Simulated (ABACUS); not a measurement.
**A series of single points on BeCo**

System: BeCo (Pm-3m, 2 atoms in the cell).
Method: Kohn-Sham DFT of a periodic cell, PBE, PseudoDojo NC SR 0.4.1 PBE standard, spin-polarised (ABACUS 3.10.1).

The 7 runs differ only in the geometry, by an even scaling of the cell at fixed fractional positions. The structure derives from an entry of the Crystallography Open Database.

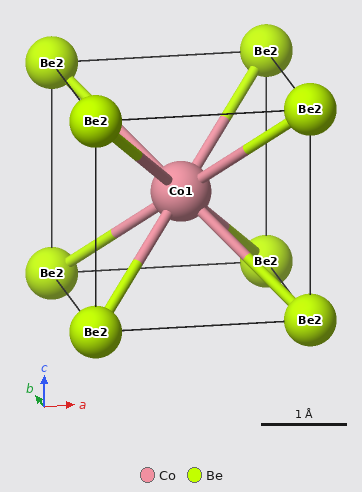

Figure 1. The structure of run 4 (ball-and-stick view of the cell of the calculation, seen slightly off an axis; atoms are numbered from 1 in the order of the input).

**Input file of run 4**
```
INPUT_PARAMETERS
suffix              BeCo
calculation         scf
basis_type          pw
pseudo_dir          ./
symmetry            1
dft_functional      pbe
ecutwfc             97
pseudo_rcut         10
nspin               2
nbands              16
ks_solver           dav
smearing_method     fd
smearing_sigma      0.00367493
scf_thr             1e-08
scf_nmax            100
mixing_type         broyden
mixing_beta         0.4
cal_force           1
cal_stress          1
kpar                4
```

**File STRU of run 4**
```
ATOMIC_SPECIES
Co 58.9332 Co.upf
Be 9.0122 Be.upf

LATTICE_CONSTANT
1.8897261246

LATTICE_VECTORS
2.6060000000 0.0000000000 0.0000000000
0.0000000000 2.6060000000 0.0000000000
0.0000000000 0.0000000000 2.6060000000

ATOMIC_POSITIONS
Direct

Co
0.0
1
0.5000000000 0.5000000000 0.5000000000 1 1 1 mag 2

Be
0.0
1
0.0000000000 0.0000000000 0.0000000000 1 1 1 mag 0
```

**File KPT of run 4**
```
K_POINTS
0
Gamma
10 10 10 0 0 0
```

Command:
```bash
OMP_NUM_THREADS=1 mpirun -np 4 abacus > log
```

Run 3 differs from it as follows:
```diff
-2.6060000000 0.0000000000 0.0000000000
-0.0000000000 2.6060000000 0.0000000000
-0.0000000000 0.0000000000 2.6060000000
+2.5885095401 0.0000000000 0.0000000000
+0.0000000000 2.5885095401 0.0000000000
+0.0000000000 0.0000000000 2.5885095401
```

**Results, with one run withheld**

```tsv
run	volume per atom (Å³)	free energy per atom, from the lowest run given (meV)	pressure (GPa)
1	8.318	13.56	11.00
2	8.495	4.11	6.14
3	8.672	?	?
4	8.849	0.00	−2.17
5	9.026	4.36	−5.72
6	9.203	12.45	−8.92
7	9.380	23.88	−11.80
```

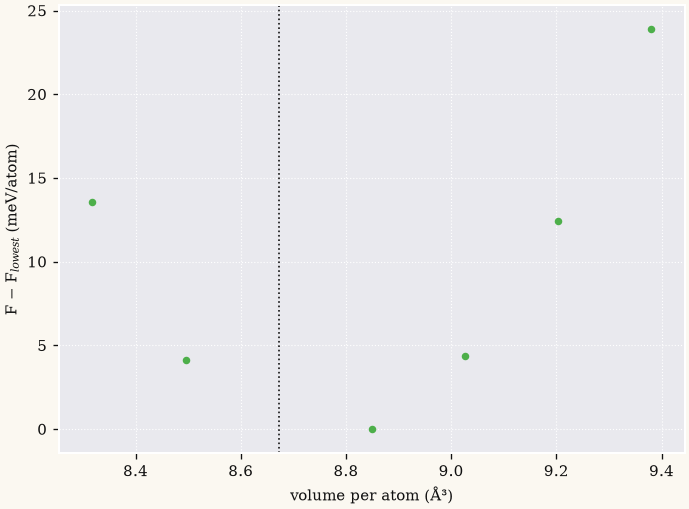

Figure 2. Free energy per atom of the runs given; the dotted line marks run 3.

Estimate the energy of run 3 from the others.

A cubic polynomial in V^(−2/3) (the Birch–Murnaghan form), fitted to the 6 runs given, misses them by under 0.01 meV per atom. With x = V^(−2/3) − 0.23346 Å⁻², it reads F = 0.22976 − 883.72 x + 2.163e+05 x² + 93221 x³ (meV per atom). At run 3 it gives −0.24 meV per atom, and the run itself gives −0.24. The slope of the fit gives a pressure −dF/dV of 1.79 GPa there, and the run prints 1.76 GPa. The fit has its minimum at 8.750 Å³ per atom, where V d²F/dV² gives 196 GPa: the bulk modulus at this level, since symmetry fixes the shape and the positions.

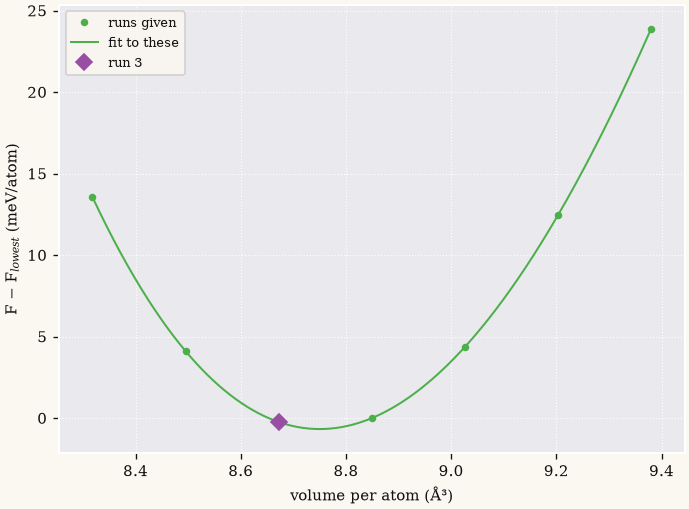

Figure 3. The fit and the withheld run.

**Some lines of the output (run 3)**
```
[...]
 E_Fermi        1.1091745522         15.0910939870
 E_Fermi        1.1395195810         15.5039592844
 E_Fermi        1.1323551017         15.4064815420
 E_Fermi        1.1328804510         15.4136292870
 E_Fermi        1.1325504222         15.4091390138
 E_Fermi        1.1329654711         15.4147860442
 E_Fermi        1.1330601443         15.4160741392
 E_Fermi        1.1330405787         15.4158079360
 E_KS(sigma->0) -334.0252667839      -4544.6469042310
 E_Fermi        1.1330415840         15.4158216133
 final etot is -4544.6540143 eV
 EFERMI = 15.415821613 eV
 TOTAL-PRESSURE: 17.630349 KBAR
 !FINAL_ETOT_IS -4544.6540142698058844 eV
```

Timing: 7 timed runs behind this (PBE equation of state; inputs of 2 atoms) took 7 to 8.9 s of wall time each (median 7.1 s), on 4 MPI ranks of Intel Xeon Platinum 8488C (Sapphire Rapids). The hosts were shared with other jobs, which can slow a run.
